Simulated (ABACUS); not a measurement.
## Geometry relaxation of Si (part 2 of 2)

Continued. System: Si (Fd-3m, 2 atoms in the cell). Method: Kohn-Sham DFT of a periodic cell, M06-L, SG15 ONCV 1.2 PBE, no spin polarisation (ABACUS 3.10.1); cutoff 938.79 eV, 5×5×5 k-mesh, fermi-dirac of 0.05 eV. The structure derives from a Materials Project entry.

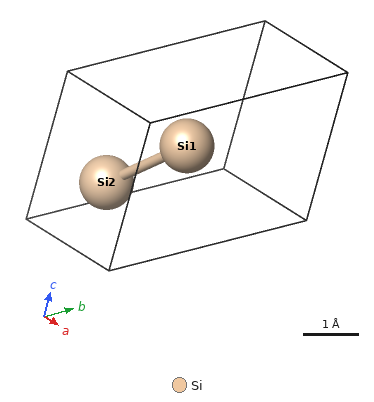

*The geometry at step 1 of the log (ball-and-stick view of the cell of the calculation, seen slightly off an axis; atoms are numbered from 1 in the order of the input).*

**What the program printed, continued**
```
----------------------------------------------------------
     Energy           Rydberg                 eV
----------------------------------------------------------
 E_KohnSham     -15.7154452981       -213.8196026615
 E_Harris       -15.7144105047       -213.8055235755
 E_Fermi        0.4816882936         6.5537054523
----------------------------------------------------------

 PW ALGORITHM --------------- ION=   1  ELEC=  10--------------------------------

 Density error is 2.19116127574e-06
                          Error Threshold = 8.44169767526e-08
----------------------------------------------------------
     Energy           Rydberg                 eV
----------------------------------------------------------
 E_KohnSham     -15.7154152162       -213.8191933761
 E_Harris       -15.7149022431       -213.8122140194
 E_Fermi        0.4817956287         6.5551658223
----------------------------------------------------------

 PW ALGORITHM --------------- ION=   1  ELEC=  11--------------------------------

 Density error is 4.97529599168e-07
                          Error Threshold = 2.73895159468e-08
----------------------------------------------------------
     Energy           Rydberg                 eV
----------------------------------------------------------
 E_KohnSham     -15.7154094842       -213.8191153889
 E_Harris       -15.7152076943       -213.8163698955
 E_Fermi        0.4818272718         6.5555963488
----------------------------------------------------------

 PW ALGORITHM --------------- ION=   1  ELEC=  12--------------------------------

 Density error is 1.09357817128e-08
                          Error Threshold = 6.2191199896e-09
----------------------------------------------------------
     Energy           Rydberg                 eV
----------------------------------------------------------
 E_KohnSham     -15.7154149629       -213.8191899299
 E_Harris       -15.7155191017       -213.8206068108
 E_Fermi        0.4818744776         6.5562386156
----------------------------------------------------------

 PW ALGORITHM --------------- ION=   1  ELEC=  13--------------------------------

 Density error is 1.36300611477e-09
                          Error Threshold = 1.3669727141e-10
----------------------------------------------------------
     Energy           Rydberg                 eV
----------------------------------------------------------
 E_KohnSham     -15.7154157998       -213.8192013161
 E_KS(sigma->0) -15.7154156755       -213.8191996247
 E_Harris       -15.7154891406       -213.8201991688
 E_band         0.5537602733         7.5342950432
 E_one_elec     4.6820366677         63.7023769259
 E_Hartree      1.1610569859         15.7969907114
 E_xc           -4.8018501847        -65.3325234538
 E_Ewald        -16.7566590201       -227.9860421168
 E_entropy(-TS) -0.0000002486        -0.0000033828
 E_descf        0.0000000000         0.0000000000
 E_exx          0.0000000000         0.0000000000
 E_Fermi        0.4818536880         6.5559557588
----------------------------------------------------------

 charge density convergence is achieved
 final etot is -213.81920132 eV
 EFERMI = 6.5559557588 eV

 STATE ENERGY(eV) AND OCCUPATIONS    NSPIN == 1
[... levels at 3 further k points ...]

------------------------------------------------------------------------------------------
 TOTAL-FORCE (eV/Angstrom)
------------------------------------------------------------------------------------------
                       Si1         0.0000000000         0.0000000000         0.0000000000
                       Si2         0.0000000000         0.0000000000         0.0000000000
------------------------------------------------------------------------------------------

----------------------------------------------------------------
 TOTAL-STRESS (KBAR)
----------------------------------------------------------------
         3.5035235050         0.0000000000        -0.0000000000
         0.0000000000         3.5035235050         0.0000000000
         0.0000000000        -0.0000000000         3.5035235050
----------------------------------------------------------------
 TOTAL-PRESSURE: 3.503524 KBAR

 Largest gradient in force is 0.000000 eV/A.
 Threshold is 0.020000 eV/A.

 Largest gradient in stress is 3.503524 kbar.
 Threshold is 1.000000 kbar.

 Relaxation is not converged yet!
DIRECT COORDINATES
    atom                   x                   y                   z     mag                  vx                  vy                  vz
taud_Si1            0.5000000000        0.5000000000        0.5000000000  0.0000        0.0000000000        0.0000000000        0.0000000000
taud_Si2            0.2500000000        0.2500000000        0.2500000000  0.0000        0.0000000000        0.0000000000        0.0000000000

                          Volume (Bohr^3) = 273.961217
                             Volume (A^3) = 40.596815

 Lattice vectors: (Cartesian coordinate: in unit of a_0)
            -0.501102           +0.000000           +0.501102
            +0.000000           +0.501102           +0.501102
            -0.501102           +0.501102           +0.000000
 Reciprocal vectors: (Cartesian coordinate: in unit of 2 pi/a_0)
            -0.997800           -0.997800           +0.997800
            +0.997800           +0.997800           +0.997800
            -0.997800           +0.997800           -0.997800

 -------------------------------------------
 STEP OF RELAXATION : 2
 -------------------------------------------

[... set-up of the moved cell ...]

 PW ALGORITHM --------------- ION=   2  ELEC=   1--------------------------------
 Notice: Threshold on eigenvalues was too large.
 hsover_error=0.080000 > DRHO=0.000006
 Origin diag ethr = 0.010000
 New diag ethr = 0.000000

 Density error is 0.000004084325
                          Error Threshold = 0.000000077037
----------------------------------------------------------
     Energy           Rydberg                 eV
----------------------------------------------------------
 E_KohnSham     -15.7153731473       -213.8186209993
 E_Harris       -15.7203801021       -213.8867441147
 E_Fermi        0.4770141204         6.4901100643
----------------------------------------------------------

[... 5 further cycles ...]
 PW ALGORITHM --------------- ION=   2  ELEC=   7--------------------------------

 Density error is 0.000000004847
                          Error Threshold = 0.000000000161
----------------------------------------------------------
     Energy           Rydberg                 eV
----------------------------------------------------------
 E_KohnSham     -15.7154194334       -213.8192507546
 E_KS(sigma->0) -15.7154193205       -213.8192492175
 E_Harris       -15.7153730949       -213.8186202866
 E_band         0.5250260305         7.1433456133
 E_one_elec     4.6323100743         63.0258119140
 E_Hartree      1.1667826977         15.8748930170
 E_xc           -4.7947157723        -65.2354547933
 E_Ewald        -16.7197962073       -227.4844978181
 E_entropy(-TS) -0.0000002260        -0.0000030742
 E_descf        0.0000000000         0.0000000000
 E_exx          0.0000000000         0.0000000000
 E_Fermi        0.4772220887         6.4929396183
----------------------------------------------------------

 charge density convergence is achieved
 final etot is -213.81925075459 eV
 EFERMI = 6.49293961829 eV

 STATE ENERGY(eV) AND OCCUPATIONS    NSPIN == 1
[... levels at 3 further k points ...]

------------------------------------------------------------------------------------------
 TOTAL-FORCE (eV/Angstrom)
------------------------------------------------------------------------------------------
                       Si1         0.0000000000         0.0000000000         0.0000000000
                       Si2         0.0000000000         0.0000000000         0.0000000000
------------------------------------------------------------------------------------------

----------------------------------------------------------------
 TOTAL-STRESS (KBAR)
----------------------------------------------------------------
        -2.8585509889         0.0000000000         0.0000000000
         0.0000000000        -2.8585509889        -0.0000000000
        -0.0000000000        -0.0000000000        -2.8585509889
----------------------------------------------------------------
 TOTAL-PRESSURE: -2.858551 KBAR

 Largest gradient in force is 0.000000 eV/A.
 Threshold is 0.020000 eV/A.

 Largest gradient in stress is 2.858551 kbar.
 Threshold is 1.000000 kbar.

 Relaxation is not converged yet!
DIRECT COORDINATES
    atom                   x                   y                   z     mag                  vx                  vy                  vz
taud_Si1            0.5000000000        0.5000000000        0.5000000000  0.0000        0.0000000000        0.0000000000        0.0000000000
taud_Si2            0.2500000000        0.2500000000        0.2500000000  0.0000        0.0000000000        0.0000000000        0.0000000000

                          Volume (Bohr^3) = 273.146690
                             Volume (A^3) = 40.476115

 Lattice vectors: (Cartesian coordinate: in unit of a_0)
            -0.500605           +0.000000           +0.500605
            +0.000000           +0.500605           +0.500605
            -0.500605           +0.500605           +0.000000
 Reciprocal vectors: (Cartesian coordinate: in unit of 2 pi/a_0)
            -0.998791           -0.998791           +0.998791
            +0.998791           +0.998791           +0.998791
            -0.998791           +0.998791           -0.998791

 -------------------------------------------
 STEP OF RELAXATION : 3
 -------------------------------------------

[... set-up of the moved cell ...]

 PW ALGORITHM --------------- ION=   3  ELEC=   1--------------------------------
 Notice: Threshold on eigenvalues was too large.
 hsover_error=0.080000 > DRHO=0.000007
 Origin diag ethr = 0.010000
 New diag ethr = 0.000000

 Density error is 0.000006540273
                          Error Threshold = 0.000000090055
----------------------------------------------------------
     Energy           Rydberg                 eV
----------------------------------------------------------
 E_KohnSham     -15.7154084617       -213.8191014769
 E_Harris       -15.7113567209       -213.7639747149
 E_Fermi        0.4792459677         6.5204759046
----------------------------------------------------------

[... 4 further cycles ...]
 PW ALGORITHM --------------- ION=   3  ELEC=   6--------------------------------

 Density error is 0.000000007616
                          Error Threshold = 0.000000001026
----------------------------------------------------------
     Energy           Rydberg                 eV
----------------------------------------------------------
 E_KohnSham     -15.7154272504       -213.8193571102
 E_KS(sigma->0) -15.7154271327       -213.8193555082
 E_Harris       -15.7154717168       -213.8199621066
 E_band         0.5381028101         7.3212643274
 E_one_elec     4.6546917210         63.3303298386
 E_Hartree      1.1641974014         15.8397182562
 E_xc           -4.7979168738        -65.2790080147
 E_Ewald        -16.7363992635       -227.7103939863
 E_entropy(-TS) -0.0000002355        -0.0000032040
 E_descf        0.0000000000         0.0000000000
 E_exx          0.0000000000         0.0000000000
 E_Fermi        0.4793351270         6.5216889791
----------------------------------------------------------

 charge density convergence is achieved
 final etot is -213.81935711019 eV
 EFERMI = 6.52168897906 eV

 STATE ENERGY(eV) AND OCCUPATIONS    NSPIN == 1
 1/3 kpoint (Cartesian) = 0.00000 0.00000 0.00000 (2685 pws)
       1      -6.270972       0.016000
       2       6.035908       0.015999
       3       6.035908       0.015999
       4       6.035908       0.015999
       5       9.174961       0.000000
       6       9.174961       0.000000
       7       9.174961       0.000000
       8      10.178041       0.000000

 2/3 kpoint (Cartesian) = -0.19976 0.19976 0.19976 (2635 pws)
       1      -5.736355       0.128000
       2       3.064030       0.128000
       3       5.482517       0.128000
       4       5.482517       0.128000
       5       8.800000       0.000000
       6       9.981024       0.000000
       7       9.981024       0.000000
       8      12.701157       0.000000

 3/3 kpoint (Cartesian) = -0.39952 0.39952 0.39952 (2608 pws)
       1      -4.339691       0.128000
       2      -0.290283       0.128000
       3       4.922231       0.128000
       4       4.922231       0.128000
       5       8.179292       0.000000
       6      10.104502       0.000000
       7      10.104502       0.000000
       8      14.047995       0.000000

------------------------------------------------------------------------------------------
 TOTAL-FORCE (eV/Angstrom)
------------------------------------------------------------------------------------------
                       Si1         0.0000000000         0.0000000000         0.0000000000
                       Si2         0.0000000000         0.0000000000         0.0000000000
------------------------------------------------------------------------------------------

----------------------------------------------------------------
 TOTAL-STRESS (KBAR)
----------------------------------------------------------------
        -0.0220394872        -0.0000000000         0.0000000000
         0.0000000000        -0.0220394872        -0.0000000000
        -0.0000000000         0.0000000000        -0.0220394872
----------------------------------------------------------------
 TOTAL-PRESSURE: -0.022039 KBAR

 Largest gradient in force is 0.000000 eV/A.
 Threshold is 0.020000 eV/A.

 Largest gradient in stress is 0.022039 kbar.
 Threshold is 1.000000 kbar.

 Relaxation is converged!

 --------------------------------------------
 !FINAL_ETOT_IS -213.8193571101878945 eV
 --------------------------------------------
```

**Trajectory as extended XYZ (Å, eV, eV/Å), 3 frames, from step=0 to step=2**
```
2
Lattice="-2.7219 0.0000 2.7219 0.0000 2.7219 2.7219 -2.7219 2.7219 0.0000" Properties=species:S:1:pos:R:3:forces:R:3 step=0 energy=-213.81920 pressure_GPa=0.35
Si   -2.7219    2.7219    2.7219    0.0000   0.0000   0.0000
Si   -1.3609    1.3609    1.3609    0.0000   0.0000   0.0000
2
Lattice="-2.7279 0.0000 2.7279 0.0000 2.7279 2.7279 -2.7279 2.7279 0.0000" Properties=species:S:1:pos:R:3:forces:R:3 step=1 energy=-213.81925 pressure_GPa=-0.29
Si   -2.7279    2.7279    2.7279    0.0000   0.0000   0.0000
Si   -1.3639    1.3639    1.3639    0.0000   0.0000   0.0000
2
Lattice="-2.7251 0.0000 2.7251 0.0000 2.7251 2.7251 -2.7251 2.7251 0.0000" Properties=species:S:1:pos:R:3:forces:R:3 step=2 energy=-213.81936 pressure_GPa=-0.00
Si   -2.7251    2.7251    2.7251    0.0000   0.0000   0.0000
Si   -1.3626    1.3626    1.3626    0.0000   0.0000   0.0000
```

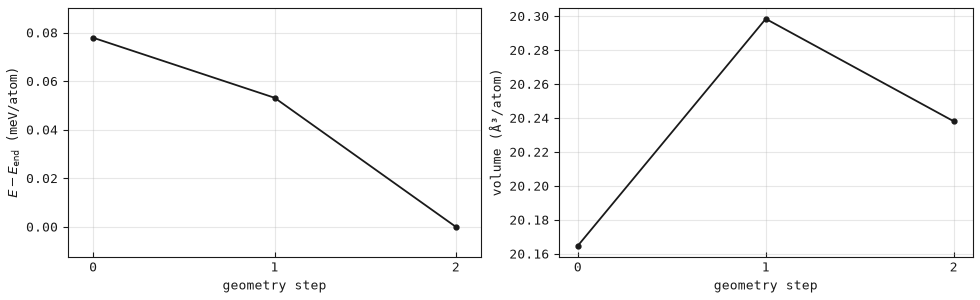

*Progress of the relaxation, step by step (steps are counted from 0).*

After 2 geometry steps the energy has fallen by 0.1 meV per atom. All forces vanish by symmetry, so only the cell relaxes. Pressure: 0.35 GPa at the start and 0.00 GPa at the end. No atom moves by more than 0.005 Å relative to the cell. 

This output came from the following input.

**Input**
```
INPUT_PARAMETERS
suffix              Si
calculation         cell-relax
basis_type          pw
pseudo_dir          ./
latname             fcc
symmetry            1
dft_functional      MGGA_X_M06_L+MGGA_C_M06_L
ecutwfc             69
pseudo_rcut         10
nspin               1
nbands              8
ks_solver           dav
smearing_method     fd
smearing_sigma      0.00367493
scf_thr             1e-08
scf_nmax            100
mixing_type         broyden
mixing_beta         0.7
cal_force           1
cal_stress          1
mixing_tau          1
relax_nmax          60
force_thr_ev        0.02
relax_method        cg
out_stru            1
stress_thr          1
kpar                4
```

**File STRU**
```
ATOMIC_SPECIES
Si 28.0850 Si_ONCV_PBE-1.2.upf

LATTICE_CONSTANT
10.2871065889

ATOMIC_POSITIONS
Direct

Si
0.0
2
0.5000000000 0.5000000000 0.5000000000 1 1 1
0.2500000000 0.2500000000 0.2500000000 1 1 1
```

**File KPT**
```
K_POINTS
0
Gamma
5 5 5 0 0 0
```

Launched with:
```bash
OMP_NUM_THREADS=1 mpirun -np 4 abacus > log
```

**Summary**

- outcome: converged
- space group (tolerance 0.01 Å): Fd-3m (227)
- electrons treated: 8
- free energy: −213.8194 eV
- Fermi energy: 6.522 eV
- gap on the k-point mesh: 1.01 eV
- pressure: 0.00 GPa
- final volume: 40.48 Å³
- largest force (length of the vector) at the end: under 0.001 eV/Å
- final cell: a = 3.854 Å, b = 3.854 Å, c = 3.854 Å, α = 60.00°, β = 60.00°, γ = 60.00°
- hardware: 4 threads of Intel Xeon (Sapphire Rapids), 16 GiB of memory available, shared host
